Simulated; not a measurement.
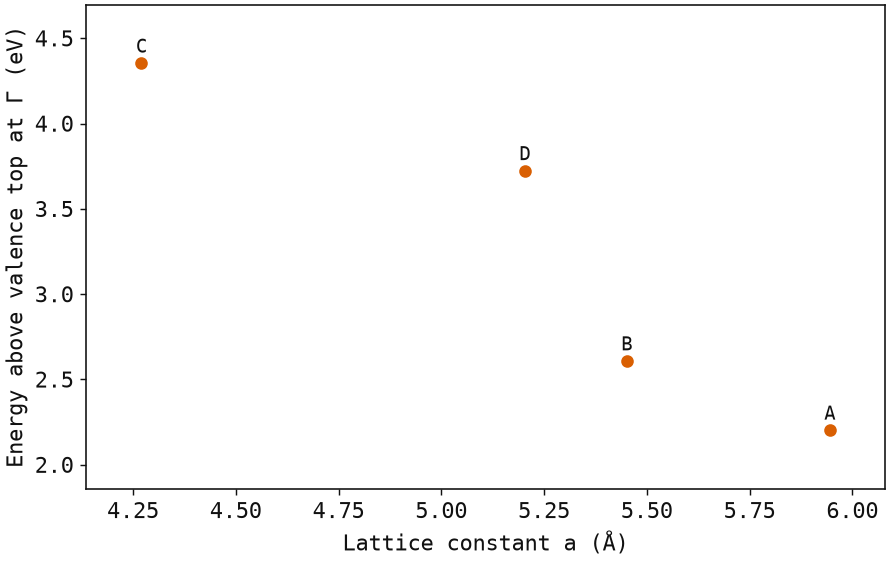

Lowest conduction level at Γ, counted from the valence-band top at Γ, for four rocksalt crystals against the lattice constant, each in its database cell. All by the program with PBE, without spin-orbit coupling, no moments; potentials: built-in PAW set; built-in PAW.

**Which letter is which compound? They are MgTe, MgSe, MgS and MgO.**

A is MgTe; B is MgSe; C is MgO; D is MgS.

**How does the value at Γ change from O to Te?**

MgO 4.35, MgS 3.72, MgSe 2.61 and MgTe 2.20 eV: it falls at each step to the heavier element.

| compound | a (Å) | k mesh | Γ (eV) | smallest gap found (eV) |
| --- | --- | --- | --- | --- |
| MgO | 4.270 | 10×10×10 | 4.35 | 4.35 |
| MgS | 5.203 | 10×10×10 | 3.72 | 2.79 |
| MgSe | 5.451 | 8×8×8 | 2.61 | 1.82 |
| MgTe | 5.945 | 8×8×8 | 2.20 | 0.46 |

LDA, GGA and most meta-GGA functionals understate gaps. Spin-orbit coupling is left out, which matters for Te and Se. The usual form of MgTe is wurtzite or NiAs-type. In MgS, MgSe and MgTe the smallest gap lies off the points plotted.

Run times: 4 timed runs behind this (inputs of 2 atoms) took 0.52 to 10 s of wall time each, on 1 to 2 threads of Intel Xeon 6975P-C (Granite Rapids) or Intel Xeon at 2.3 GHz (where recorded). Some hosts were shared, and the program was a development build.
